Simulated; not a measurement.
**Single-point calculation, with input and output: Hf$_{3}$S$_{8}$ (charge −4)**

The run: single-point calculation of Hf$_{3}$S$_{8}$ (defect cell, 11 atoms in the cell, total charge −4). Method and program: DFT PBEsol, scalar-relativistic, plane waves, PAW, no spin polarisation.

The structure derives from a Materials Project entry. Figures and captions count atoms from 1; the log counts them from 0 in places.

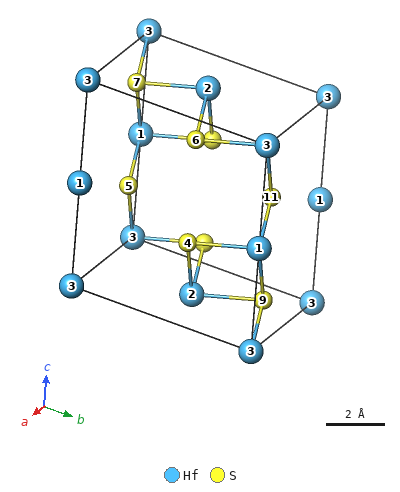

The input geometry (ball-and-stick view of the cell of the calculation, seen slightly off an axis; atoms are numbered from 1 in the order of the input). Near neighbours in the crystal (not all of them lie inside the picture): Hf has 6 S at 2.53 Å; S has 2 Hf at 2.53 Å; S has 3 Hf at 2.53 Å.

### The input
```yaml
crystal:
  lattice:
    - [-1.7964133763, 3.1114792391, -5.9458943926]
    - [-1.7964133763, 3.1114792391, 5.9458943926]
    - [7.185653505, 0.0, 0.0]
  atoms:
    - { symbol: Hf, position: [0.0, 0.0, 0.5] }
    - { symbol: Hf, position: [0.5, 0.5, 0.0] }
    - { symbol: Hf, position: [0.0, 0.0, 0.0] }
    - { symbol: S, position: [0.7885426398, 0.5447906936, 0.3333333333] }
    - { symbol: S, position: [0.2885426398, 0.0447906936, 0.3333333333] }
    - { symbol: S, position: [0.7885426398, 0.5447906936, 0.8333333333] }
    - { symbol: S, position: [0.2885426398, 0.0447906936, 0.8333333333] }
    - { symbol: S, position: [0.2114573602, 0.4552093064, 0.1666666667] }
    - { symbol: S, position: [0.7114573602, 0.9552093064, 0.1666666667] }
    - { symbol: S, position: [0.2114573602, 0.4552093064, 0.6666666667] }
    - { symbol: S, position: [0.7114573602, 0.9552093064, 0.6666666667] }
total_charge: -4
basis:
  ecutwfc: 420
kpoints:
  mp_grid: { grid: [4, 4, 4] }
hamiltonian:
  xc: pbesol
scf:
  occupations: { method: gaussian, width: 0.05 }
output:
  forces: true
  stress: true
  eigenvalues: true
  write_density: true
  write_potential: true
  elf: true
  volumetric_format: npy
```

Run on 4 threads of Intel Xeon (Sapphire Rapids), 64 GiB of memory available, shared host.

Command:
```bash
dft run input.yaml --threads 4 --pin off --max-ram 8192MiB --backend cpu --events-out ev --progress --plain --runs-dir out
```

### What the program printed
```
Engine: dft, x86_64-unknown-linux-gnu
Pseudopotentials: kind: paw
Pseudopotential: Hf, paw, valence charge 26, recommended cutoff 420 eV (normal), Hf.paw
Pseudopotential: S, paw, valence charge 6, recommended cutoff 420 eV (normal), S.paw
Functional definition: PBEsol
  exchange = pbesol_x
  correlation = pbesol_c
Crystal: 11 atoms, lattice volume = 265.877 Å³
Basis set: ecut = 420 eV, 5183 PW (Γ), exchange–correlation on 96×96×100 points (8 copies of the dense FFT grid, shifted against one another)
Bands: 78, of which v1, the nominal top of the filled ones, is band 65 counted from 1 (64 counted from 0)
Symmetry: 4 space group operations
Space group: C2/m (ITA 12), of the structure as read, at distance tolerance 6.4e-5 Å
k-points: 24 of 64
Non-local potential: Hf, projectors of the file, l = 0: 3, l = 1: 2, l = 2: 2, l = 3: 3
Non-local potential: S, projectors of the file, l = 0: 2, l = 1: 2, l = 2: 2
PAW form: soft (Blöchl's): semilocal exchange-correlation on the pseudo side does not see the compensation charge
PAW frozen core: Hf, regenerated for the run's functional, and the local potential with it (the file was generated under x = pbe(κ = 0.804, μ = 0.2195149727645171), c = pbe(β = 0.06672455060314922))
PAW frozen core: S, regenerated for the run's functional, and the local potential with it (the file was generated under x = pbe(κ = 0.804, μ = 0.2195149727645171), c = pbe(β = 0.06672455060314922))
PAW one-centre angular grid: Hf, 590 points (default); XC on 64 Gauss nodes
PAW one-centre angular grid: S, 110 points (default); XC on 64 Gauss nodes
Initial density: superposition of atomic densities (neutral atoms scaled as one to the charged cell's electrons: chi_scale 0, normalization atom), corrected by the library's trained network
Initial wavefunctions: pseudopotential atomic-orbital guess
Functional: x = pbesol(κ = 0.804, μ = 0.12345679012345678), c = pbesol(β = 0.046)
SCF iter   1: F=—  HF=-53890.076652 eV  |F-HF|=—  |Δ(HF+E_count)|=         —  Δρ=1.36e-1  dr2=1.16e2  ethr=1.77e-3  ⟨swp⟩=6.4  Hψ=7902  notcnv=0  defer=27
preconditioner: auto → Resta (q_TF=auto, 2.422 Å⁻¹)  ε∞=6.0  [insulator: Δε(μ)=2.528 eV  Ē_g=11.347 eV  σ=0.050 eV  W_gap=1.00  n_scr=70 (ndim 8)  ℏωp=25.4 eV  f_vac=0.048  D(μ)=0.00/eV (n_scr^D=0)  ε∞_Penn≈6.0]
SCF iter   2: F=—  HF=-53860.946412 eV  |F-HF|=—  |Δ(HF+E_count)|=    2.91e1  Δρ=3.71e-2  dr2=1.32e1  ethr=1.77e-3  ⟨swp⟩=4.2  Hψ=5346  notcnv=0  defer=147
SCF iter   3: F=—  HF=-53855.606547 eV  |F-HF|=—  |Δ(HF+E_count)|=    5.34e0  Δρ=2.14e-2  dr2=1.86e0  ethr=1.77e-3  ⟨swp⟩=3.6  Hψ=4752  notcnv=0  defer=146
SCF iter   4: F=—  HF=-53854.861250 eV  |F-HF|=—  |Δ(HF+E_count)|=   7.45e-1  Δρ=1.07e-2  dr2=4.61e-1  ethr=1.43e-3  ⟨swp⟩=3.8  Hψ=4092  notcnv=0  defer=137
SCF iter   5: F=—  HF=-53855.077688 eV  |F-HF|=—  |Δ(HF+E_count)|=   2.16e-1  Δρ=7.13e-3  dr2=4.70e-1  ethr=3.54e-4  ⟨swp⟩=3.5  Hψ=3697  notcnv=0  defer=138
SCF iter   6: F=—  HF=-53854.987559 eV  |F-HF|=—  |Δ(HF+E_count)|=   9.01e-2  Δρ=1.90e-3  dr2=2.91e-2  ethr=3.54e-4  ⟨swp⟩=3.5  Hψ=2600  notcnv=0  defer=139
SCF iter   7: F=—  HF=-53854.984096 eV  |F-HF|=—  |Δ(HF+E_count)|=   3.46e-3  Δρ=4.71e-4  dr2=2.01e-3  ethr=2.24e-5  ⟨swp⟩=3.0  Hψ=3481  notcnv=0  defer=138
SCF iter   8: F=—  HF=-53854.984356 eV  |F-HF|=—  |Δ(HF+E_count)|=   2.60e-4  Δρ=2.00e-4  dr2=2.00e-4  ethr=1.54e-6  ⟨swp⟩=2.1  Hψ=3345  notcnv=0  defer=137
SCF iter   9: F=—  HF=-53854.984386 eV  |F-HF|=—  |Δ(HF+E_count)|=   2.96e-5  Δρ=1.02e-4  dr2=7.13e-5  ethr=1.54e-7  ⟨swp⟩=2.0  Hψ=2337  notcnv=0  defer=137
SCF iter  10: F=—  HF=-53854.984235 eV  |F-HF|=—  |Δ(HF+E_count)|=   1.50e-4  Δρ=3.20e-5  dr2=4.56e-6  ethr=5.48e-8  ⟨swp⟩=2.0  Hψ=2950  notcnv=0  defer=137
SCF iter  11: F=—  HF=-53854.984232 eV  |F-HF|=—  |Δ(HF+E_count)|=   3.64e-6  Δρ=1.29e-5  dr2=6.22e-7  ethr=3.51e-9  ⟨swp⟩=2.8  Hψ=3287  notcnv=0  defer=137
SCF iter  12: F=-53854.984232 eV  HF=-53854.984232 eV  |F-HF|=5.34e-8  |Δ(HF+E_count)|=   4.46e-7  Δρ=4.54e-6  dr2=8.60e-8  ethr=7.69e-11  ⟨swp⟩=18.7  Hψ=16561  notcnv=0
SCF 1 converged in 12 iterations: F = -53854.984232 eV  dr2 = 8.60e-8
  Residual-converged pass: ⟨swp⟩=1.0  Hψ=1968  notcnv=0  max |occ|·‖R‖ = 7.0e-9 eV (tolerance 1.0e-8 eV)  dr2=8.60e-8  dr2_onsite=2.66e-8  max |Δocc| = 4.7e-20
  greatest PAW one-centre occupation: 0.998 electrons in one spin orbital (limit 2), on the Hf atom at site 2 (counted from 0), in its partial waves of l = 3
```

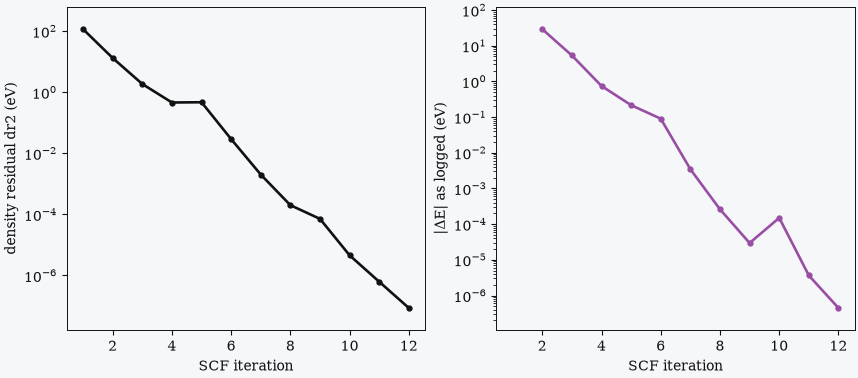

Convergence of the self-consistent field: density residual dr2 and size of the energy change against the SCF iteration. The residual falls almost steadily, with no more than small rises.

```
SCF converged after 12 iterations
Free energy (F): -53854.984232 eV
Harris-Foulkes:  -53854.984232 eV  (|F-HF|=5.34e-8)
Internal energy: -53854.984232 eV  (E = F + TS)
E sigma→0 (E₀):  -53854.984232 eV
Fermi energy:    7.828082 eV
--- Per-component energies (eV) ---
  E_band       = -792.614472
  E_kinetic    = 2172.772813
  E_local      = -26603.734538  (includes V_loc(G=0)·N_el)
  E_nonlocal   = -3479.985854
  E_hartree    = 12222.477089
  E_xc         = -1697.636631
  E_vxc        = -1542.759924  (∫ρ·V_xc dr)
  E_paw        = -25098.008404  (= ΣΔE_a)
  E_vpaw       = 4216.145670  (= ΣTr[D̂ρ^β])
  E_aug_tail   = 0.000009  (compensation charges beyond the density's cutoff)
  E_ewald      = -11375.117586
  E_core_change = 4.248869  (= ΣΔE_core)
  E_smearing   = -0.000000  (= −TS)
  E_closure    = 0.000000  (closes the sum)
  E_deformation_potential = -55.375900  (in the stress; not in F)
  Σ components = -53854.984232   (vs F -53854.984232, Δ=0.00e0)
--- Forces (eV/Å), atoms counted from 1 ---
  atom   1  Hf     0.00000000     0.00000000     0.00000000
  atom   2  Hf     0.00000000     0.00000000     0.00000000
  atom   3  Hf     0.00000000    -0.00000000     0.00000000
  atom   4  S     -0.51071582     0.31582991     0.67676156
  atom   5  S      0.01815882    -0.60020783     0.67676156
  atom   6  S      0.56642463     0.32702541     0.77981967
  atom   7  S     -0.02265175    -0.01307799    -0.17765729
  atom   8  S     -0.56642463    -0.32702541    -0.77981967
  atom   9  S      0.02265175     0.01307799     0.17765729
  atom  10  S      0.51071582    -0.31582991    -0.67676156
  atom  11  S     -0.01815882     0.60020783    -0.67676156
  max |Σ_I F_I| component: 2.22e-16 eV/Å
--- Stress (GPa, compression-positive) ---
       -5.954359       0.135114      -0.104060
        0.135114      -6.110375      -0.060079
       -0.104060      -0.060079      -5.817231
  P = ⅓ Tr σ = -5.9607 GPa (-59.607 kbar)
--- Band table (eV; the first three rows and the last of 24) ---
  k-point 0: bands = ["-54.9215", "-54.8746", "-54.8709", "-23.8105", "-23.6778", "-23.6574", "-23.5574", "-23.5562", "-23.5175", "-23.4624", "-23.4616", "-23.4280", "-6.2369", "-5.3245", "-4.8723", "-4.8666", "-4.8318", "-4.8198", "-4.8174", "-4.8134", "-4.8018", "-4.8001", "-4.7976", "-4.7868", "-4.7780", "-4.7737", "-4.7731", "-4.7720", "-4.7672", "-4.7666", "-4.7556", "-4.7441", "-4.7258", "-4.7209", "-4.7096", "-4.5517", "-4.1938", "-4.0790", "-3.7991", "-3.6487", "-3.6451", "1.8492", "1.9542", "2.0649", "3.2368", "3.3449", "3.4695", "4.1517", "4.2852", "4.3762", "4.6073", "4.6310", "4.6723", "4.7330", "5.0981", "5.9079", "6.1217", "6.1703", "6.3585", "6.4608", "6.6615", "6.8138", "7.4293", "7.5387", "7.5724", "8.0837", "8.1442", "8.3330", "10.2307", "10.2906", "10.3476", "11.0113", "11.0158", "11.0683", "12.1877", "12.2935", "12.3115", "12.5124"]
  k-point 1: bands = ["-54.9215", "-54.8747", "-54.8709", "-23.7883", "-23.6937", "-23.6523", "-23.5497", "-23.5484", "-23.5178", "-23.4785", "-23.4735", "-23.4280", "-6.1052", "-5.3963", "-4.8717", "-4.8658", "-4.8625", "-4.8310", "-4.8193", "-4.8130", "-4.8128", "-4.8028", "-4.7872", "-4.7831", "-4.7799", "-4.7733", "-4.7722", "-4.7681", "-4.7672", "-4.7565", "-4.7483", "-4.7426", "-4.7277", "-4.7097", "-4.6505", "-4.6113", "-4.1764", "-4.1203", "-3.8791", "-3.7311", "-3.6262", "2.1461", "2.1965", "2.4438", "3.2810", "3.4166", "3.4912", "3.9599", "4.1168", "4.3733", "4.4479", "4.6417", "4.7356", "4.8679", "5.3138", "5.5371", "5.6007", "5.9963", "6.0633", "6.1092", "6.3665", "6.7872", "7.0259", "7.4023", "7.5135", "8.3372", "8.6605", "8.7459", "10.1261", "10.3438", "10.4346", "10.6065", "10.7164", "11.0485", "11.8048", "12.1512", "12.7684", "12.9255"]
  k-point 2: bands = ["-54.9214", "-54.8748", "-54.8709", "-23.7416", "-23.7341", "-23.6473", "-23.5392", "-23.5319", "-23.5182", "-23.5021", "-23.4895", "-23.4280", "-5.8971", "-5.5477", "-4.8752", "-4.8748", "-4.8569", "-4.8257", "-4.8222", "-4.8191", "-4.8125", "-4.8088", "-4.7875", "-4.7854", "-4.7807", "-4.7738", "-4.7723", "-4.7705", "-4.7672", "-4.7587", "-4.7574", "-4.7439", "-4.7323", "-4.7097", "-4.6904", "-4.4412", "-4.3857", "-3.9888", "-3.9383", "-3.8722", "-3.6065", "2.4959", "2.5581", "3.1356", "3.2091", "3.2425", "3.5499", "3.8170", "4.0754", "4.3468", "4.5302", "4.5473", "4.6371", "4.8442", "4.9013", "5.3524", "5.3780", "5.5501", "5.7890", "6.1255", "6.2316", "6.5973", "7.0153", "7.0845", "7.5449", "8.3652", "9.5329", "9.6727", "9.7196", "9.7382", "9.9802", "10.4456", "10.6044", "11.0471", "12.0490", "12.1852", "12.5183", "12.8289"]
  k-point 23: bands = ["-54.9214", "-54.8748", "-54.8709", "-23.7417", "-23.7341", "-23.6472", "-23.5392", "-23.5320", "-23.5183", "-23.5021", "-23.4894", "-23.4280", "-5.7502", "-5.5928", "-4.8748", "-4.8614", "-4.8437", "-4.8366", "-4.8191", "-4.8128", "-4.8125", "-4.8056", "-4.7884", "-4.7875", "-4.7858", "-4.7736", "-4.7722", "-4.7696", "-4.7671", "-4.7573", "-4.7508", "-4.7451", "-4.7307", "-4.7098", "-4.6940", "-4.3495", "-4.3274", "-4.1514", "-4.1197", "-3.8180", "-3.7350", "2.5206", "2.8658", "2.9985", "3.5254", "3.5910", "3.6384", "3.8391", "3.9854", "4.2523", "4.4854", "4.5572", "4.7781", "4.8114", "4.8511", "4.9043", "5.3490", "5.7854", "5.8879", "6.0948", "6.2004", "6.3986", "6.6302", "6.7823", "7.2519", "8.3287", "9.5330", "9.7230", "10.0448", "10.1446", "10.2465", "10.5316", "10.9694", "11.0354", "11.6094", "12.0358", "12.0520", "12.6061"]
```

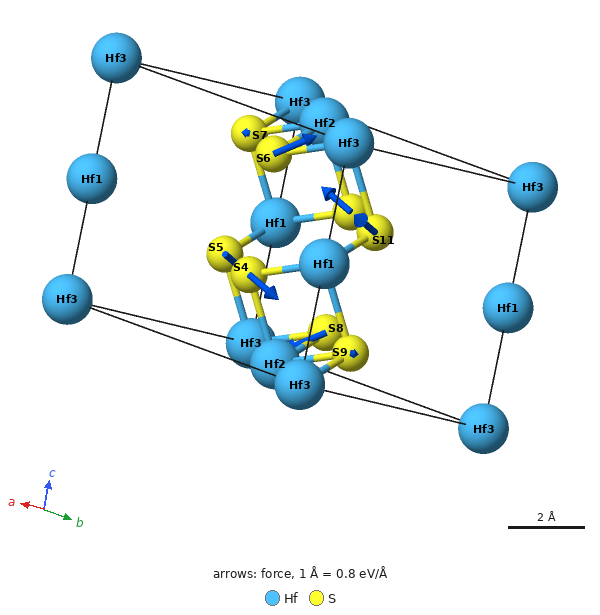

Forces on the atoms as blue arrows (ball-and-stick view of the cell of the calculation, seen at an oblique angle; atoms are numbered from 1 in the order of the input). The largest act on S6, S8 (1.02 eV/Å); S4, S5, S10, S11 (0.90 eV/Å). The geometry is not a stationary point of this energy.

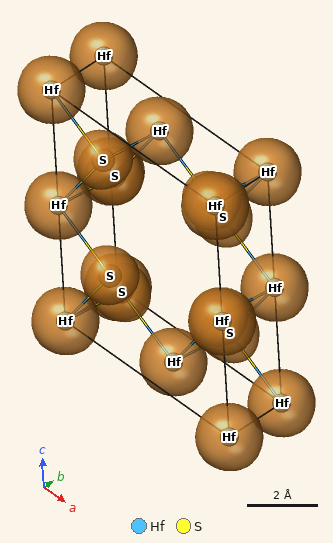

Isosurface of the valence pseudo-density at 0.8 e/Å³ (orange), seen slightly off an axis. Sticks mark near contacts. The outline is the calculation cell. At this value the density breaks into separate islands; it holds about 65 % of the electrons treated as valence (semicore included). It is pinched off along the Hf–S (2.53 Å) contacts. On the grid the lowest density along these lines, outside the cores, is 0.48 e/Å³ (Hf–S, 2.53 Å). The plotted fields are those of the smooth pseudo-waves, so they aren't physical inside the PAW spheres.

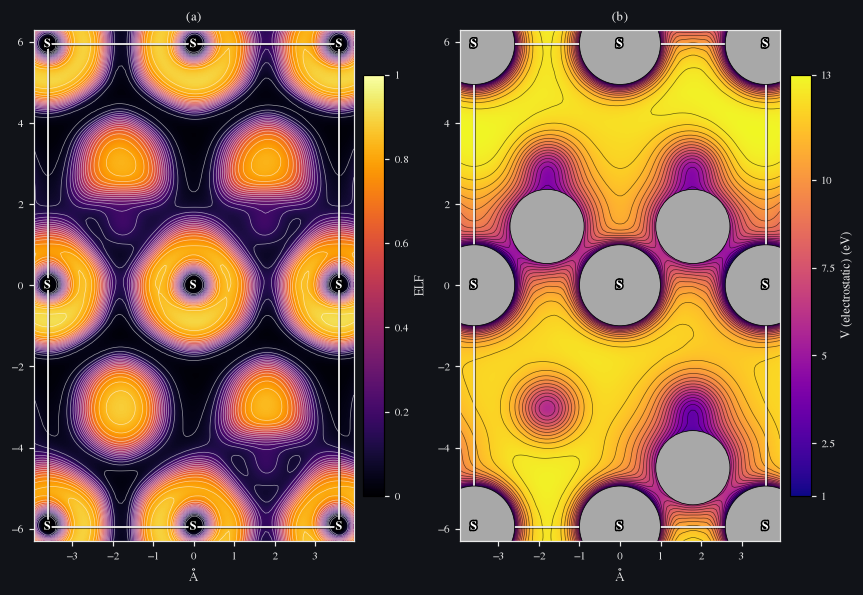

(a) ELF; (b) electrostatic potential energy of an electron on the (110) plane of the calculation cell. Grey discs, where drawn, cover atomic cores. The section cuts through S sites. Outside the cores the potential energy rises away from the atoms and is highest about 2.1 Å from the nearest atoms; outside the discs it spans about 11 eV, and its zero is arbitrary.

### Key numbers

- outcome: converged
- electrons treated: 130
- free energy: −53854.9842 eV
- Fermi energy: 7.828 eV
- gap on the k-point mesh: 0.51 eV
- pressure: −5.96 GPa
- largest force (length of the vector): 1.018 eV/Å
- wall time: 11 s (CPU time 38 s)
- peak memory: 1.1 GiB

Spin–orbit coupling is left out, which matters for Hf.
